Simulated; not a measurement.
Ti: single-point calculation (part 2 of 2)

The same run, continued: Ti (27 atoms in the cell); DFT PBE, scalar-relativistic, plane waves, PAW, no spin polarisation; cutoff 420 eV, 4×4×4 k-mesh, Gaussian smearing of 0.1 eV. The structure derives from an entry of the Crystallography Open Database. It belongs to a series of runs on one base structure; here: the perfect crystal in a cell of 27 atoms.

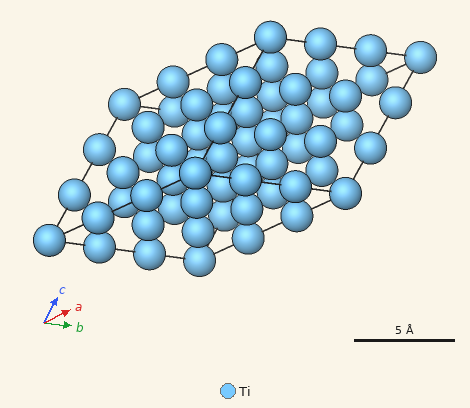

The input geometry (spheres-only view of the cell of the calculation, seen at an oblique angle). An atom can appear more than once, as a periodic image.

### Output, continued
```
  k-point 1: bands = ["-43.4080", "-43.3550", "-43.3291", "-43.3291", "-43.3291", "-43.3119", "-43.3119", "-43.3119", "-43.3113", "-43.3113", "-43.3113", "-43.3016", "-43.2766", "-43.2766", "-43.2766", "-43.2760", "-43.2760", "-43.2760", "-43.2632", "-43.2632", "-43.2632", "-43.2632", "-43.2632", "-43.2632", "-43.2586", "-43.2586", "-43.2586", "-19.9172", "-19.8353", "-19.8353", "-19.8353", "-19.8287", "-19.8287", "-19.8287", "-19.8169", "-19.8169", "-19.8169", "-19.8052", "-19.8052", "-19.8052",
      "-19.7877", "-19.7877", "-19.7877", "-19.7877", "-19.7877", "-19.7877", "-19.7436", "-19.7436", "-19.7436", "-19.7108", "-19.7108", "-19.7108", "-19.6726", "-19.6726", "-19.6726", "-19.6726", "-19.6726", "-19.6726", "-19.6539", "-19.6539", "-19.6539", "-19.6322", "-19.6190", "-19.6190", "-19.6190", "-19.5060", "-19.5060", "-19.5060", "-19.4875", "-19.4875", "-19.4875", "-19.4740", "-19.4740", "-19.4740", "-19.4571", "-19.4571", "-19.4571", "-19.4571", "-19.4571", "-19.4571",
      "-19.4439", "-19.4439", "-19.4439", "-19.4368", "-19.4368", "-19.4368", "-19.4096", "-19.4096", "-19.4096", "-19.4038", "-19.4038", "-19.4038", "-19.3720", "-19.3720", "-19.3720", "-19.3717", "-19.3717", "-19.3621", "-19.3621", "-19.3621", "-19.3582", "-19.3582", "-19.3582", "-19.3378", "-19.3346", "-19.3346", "-19.2972", "-19.2972", "7.4044", "8.9634", "9.7816", "9.7816", "9.7816", "10.1282", "10.1282", "10.1282", "10.3400", "10.3400", "10.3400", "10.5131",
      "10.7450", "10.7450", "10.7450", "11.5476", "11.5476", "11.5476", "11.7368", "11.7368", "11.7368", "11.9132", "11.9132", "11.9132", "12.0449", "12.0449", "12.0449", "12.0759", "12.0759", "12.0759", "12.0759", "12.0759", "12.0759", "12.1595", "12.1595", "12.1595", "12.1595", "12.1595", "12.1595", "12.4011", "12.4011", "12.4011", "12.6264", "12.6264", "12.6264", "13.0894", "13.0894", "13.0894", "13.1815", "13.1815", "13.1815", "13.2106",
      "13.2106", "13.2106", "13.2957", "13.2957", "13.2957", "13.2957", "13.2957", "13.2957", "13.3299", "13.5786", "13.8733", "13.8733", "13.8733", "13.9925", "14.0310", "14.0310", "14.0310", "14.0772", "14.0772", "14.1333", "14.1333", "14.1333", "14.1603", "14.1603", "14.1603", "14.2075", "14.2075", "14.2874", "14.2874", "14.2874", "14.3859", "14.3859", "14.4358", "14.4358", "14.4358"]
  k-point 2: bands = ["-43.3857", "-43.3857", "-43.3246", "-43.3246", "-43.3246", "-43.3246", "-43.3246", "-43.3246", "-43.2936", "-43.2936", "-43.2936", "-43.2936", "-43.2936", "-43.2936", "-43.2933", "-43.2635", "-43.2635", "-43.2635", "-43.2635", "-43.2635", "-43.2635", "-43.2632", "-43.2632", "-43.2632", "-43.2632", "-43.2632", "-43.2632", "-19.9605", "-19.8495", "-19.8495", "-19.8495", "-19.8495", "-19.8495", "-19.8495", "-19.8394", "-19.8394", "-19.8394", "-19.8394", "-19.8394", "-19.8394",
      "-19.8069", "-19.8069", "-19.8069", "-19.8069", "-19.8069", "-19.8069", "-19.7019", "-19.7019", "-19.7019", "-19.7019", "-19.7019", "-19.7019", "-19.6382", "-19.6382", "-19.6382", "-19.6382", "-19.6382", "-19.6382", "-19.5705", "-19.5705", "-19.5705", "-19.5705", "-19.5705", "-19.5705", "-19.4990", "-19.4990", "-19.4990", "-19.4990", "-19.4990", "-19.4990", "-19.4896", "-19.4896", "-19.4896", "-19.4896", "-19.4896", "-19.4896", "-19.4724", "-19.4724", "-19.4724", "-19.4724",
      "-19.4724", "-19.4724", "-19.4635", "-19.4635", "-19.4044", "-19.4044", "-19.4044", "-19.4044", "-19.4044", "-19.4044", "-19.4016", "-19.4016", "-19.4016", "-19.4016", "-19.4016", "-19.4016", "-19.3779", "-19.3779", "-19.3779", "-19.3779", "-19.3779", "-19.3779", "-19.3774", "-19.3774", "-19.3130", "-19.3130", "-19.3130", "-19.3130", "8.0387", "8.0387", "9.8867", "9.8867", "9.8867", "9.8867", "9.8867", "9.8867", "10.6729", "11.0116", "11.0116", "11.0116",
      "11.0116", "11.0116", "11.0116", "11.1116", "11.1116", "11.1116", "11.1116", "11.1116", "11.1116", "11.9256", "11.9256", "11.9256", "11.9256", "11.9256", "11.9256", "12.0779", "12.0779", "12.0779", "12.0779", "12.0779", "12.0779", "12.2368", "12.2368", "12.2368", "12.2368", "12.2368", "12.2368", "12.7720", "12.7720", "12.7720", "12.7720", "12.7720", "12.7720", "12.9767", "12.9767", "12.9767", "12.9767", "12.9767", "12.9767", "13.1806",
      "13.1806", "13.1806", "13.1806", "13.1806", "13.1806", "13.5788", "13.5788", "13.5788", "13.5788", "13.5788", "13.5788", "13.6626", "13.6626", "13.8729", "14.0158", "14.0158", "14.0326", "14.0326", "14.0326", "14.0326", "14.0326", "14.0326", "14.2677", "14.2677", "14.2677", "14.2677", "14.2677", "14.2677", "14.3652", "14.3652", "14.3652", "14.3652", "14.5700", "14.5700", "14.5700"]
  k-point 7: bands = ["-43.3674", "-43.3674", "-43.3674", "-43.3674", "-43.3143", "-43.3143", "-43.3143", "-43.3143", "-43.2836", "-43.2836", "-43.2836", "-43.2836", "-43.2836", "-43.2836", "-43.2836", "-43.2836", "-43.2833", "-43.2833", "-43.2833", "-43.2833", "-43.2614", "-43.2614", "-43.2614", "-43.2614", "-43.2534", "-43.2534", "-43.2531", "-19.9163", "-19.9163", "-19.9163", "-19.9163", "-19.8899", "-19.8899", "-19.8298", "-19.8298", "-19.8298", "-19.8298", "-19.8298", "-19.8298", "-19.8298",
      "-19.8298", "-19.8156", "-19.8156", "-19.8156", "-19.8156", "-19.7233", "-19.7233", "-19.7225", "-19.7225", "-19.7225", "-19.7225", "-19.6074", "-19.6074", "-19.6074", "-19.6074", "-19.5532", "-19.5532", "-19.5363", "-19.5290", "-19.5290", "-19.5209", "-19.5209", "-19.5209", "-19.5209", "-19.5209", "-19.5209", "-19.5209", "-19.5209", "-19.5185", "-19.5185", "-19.5185", "-19.5185", "-19.5036", "-19.5036", "-19.5036", "-19.5036", "-19.4891", "-19.4891", "-19.4891", "-19.4891",
      "-19.4653", "-19.4653", "-19.4653", "-19.4653", "-19.4310", "-19.4310", "-19.4310", "-19.4310", "-19.4310", "-19.4310", "-19.4310", "-19.4310", "-19.4021", "-19.4021", "-19.4021", "-19.4021", "-19.3693", "-19.3693", "-19.3693", "-19.3693", "-19.3668", "-19.3668", "-19.3668", "-19.3668", "-19.3289", "-19.3289", "-19.3289", "-19.3289", "8.5715", "8.5715", "8.5715", "8.5715", "10.3228", "10.3228", "10.3228", "10.3228", "10.8937", "10.8937", "11.1646", "11.1646",
      "11.1646", "11.1646", "11.2482", "11.2482", "11.2482", "11.2482", "11.2482", "11.2482", "11.2482", "11.2482", "11.4623", "11.4623", "11.4623", "11.4623", "11.6926", "11.6926", "11.7313", "12.2309", "12.2309", "12.2309", "12.2309", "12.4971", "12.4971", "12.4971", "12.4971", "12.4971", "12.4971", "12.4971", "12.4971", "12.8344", "12.8344", "12.8344", "12.8344", "12.8682", "12.8682", "12.9958", "12.9958", "12.9958", "12.9958", "13.3203",
      "13.3203", "13.3203", "13.3203", "13.4831", "13.4831", "13.4831", "13.4831", "13.4831", "13.4831", "13.4831", "13.4831", "13.5475", "13.5475", "13.5475", "13.5475", "13.7112", "13.7112", "13.7112", "13.7112", "13.8455", "13.8455", "13.8455", "13.8455", "14.4080", "14.4080", "14.4080", "14.4080", "14.4324", "14.4324", "14.4324", "14.4324", "14.6813", "14.6813", "14.6813", "14.6813"]
```

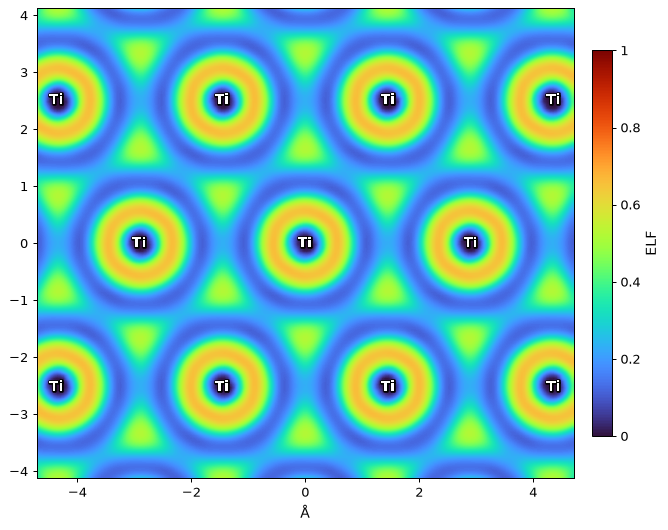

ELF on the (010) plane of the calculation cell. The section cuts through Ti sites. Ti–Ti (2.91 Å): the ELF is about 0.25 at the midpoint; no shared electron pair. The strong features right at Ti lie inside the PAW spheres (semicore, d or f shells) and say nothing about bonding. The plotted fields are those of the smooth pseudo-waves, so they aren't physical inside the PAW spheres.

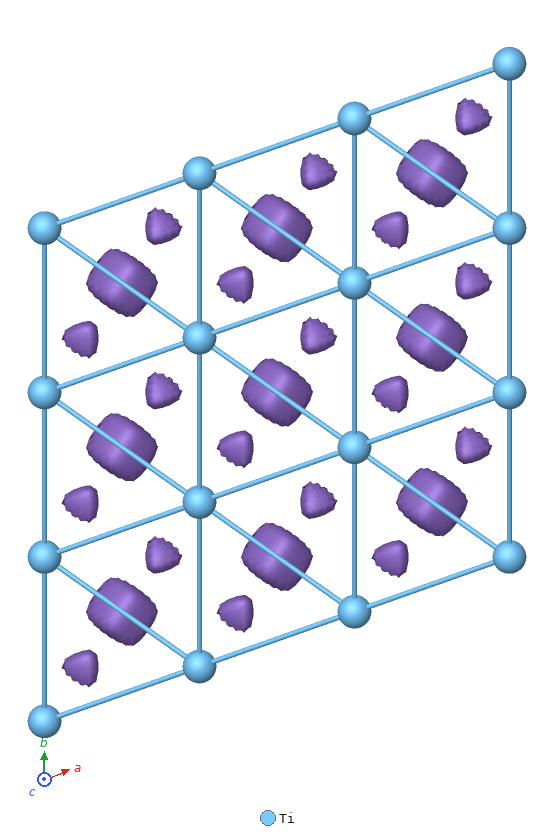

Isosurface of the ELF at 0.6 (purple), seen along the c axis. Core shells and regions of very low density are left out. Sticks mark near contacts. The outline is the calculation cell. Values along some short contacts: Ti–Ti (2.91 Å): the ELF is about 0.25 at the midpoint (no localised pair between them).

### Summary

```tsv
quantity	value
outcome	converged
space group (tolerance 0.01 Å)	Fm-3m (225)
electrons treated	324
free energy	−67489.5279 eV
Fermi energy	13.259 eV
gap on the k-point mesh	none (metallic)
pressure	0.05 GPa
largest force (length of the vector)	under 0.001 eV/Å
wall time	17 s (CPU time 62 s)
peak memory	2.3 GiB
```

Hardware used: 4 threads of Arm Neoverse V2. The host was shared with other jobs. The program was a development build.
